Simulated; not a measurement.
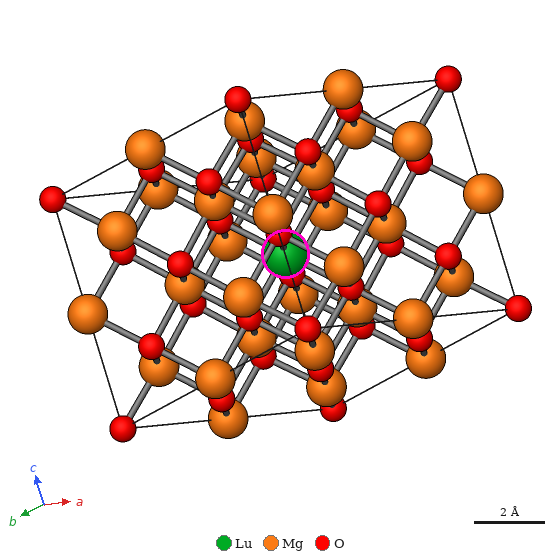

View from a general direction, drawn as a ball-and-stick model. The lines enclose the supercell; boundary atoms appear with their images. The host is MgO, in a cell of 32 sites, and the cell is neutral. A ring marks the defect's site.

Question: What kind of defect was put in?

Answer: Lutetium on a magnesium site (a substitutional impurity). It is bonded to six O in an octahedral arrangement at about 2.2 Å.

The atoms were relaxed in the host's cell with the program, DFT PBEsol, scalar-relativistic, plane waves, PAW.

Timing: the PBEsol relaxation behind this (32 atoms in its input) needed 25 s on 8 threads of Arm Neoverse V1, with a peak memory of 1.2 GiB. The machine was shared with other jobs. The program was a development build.
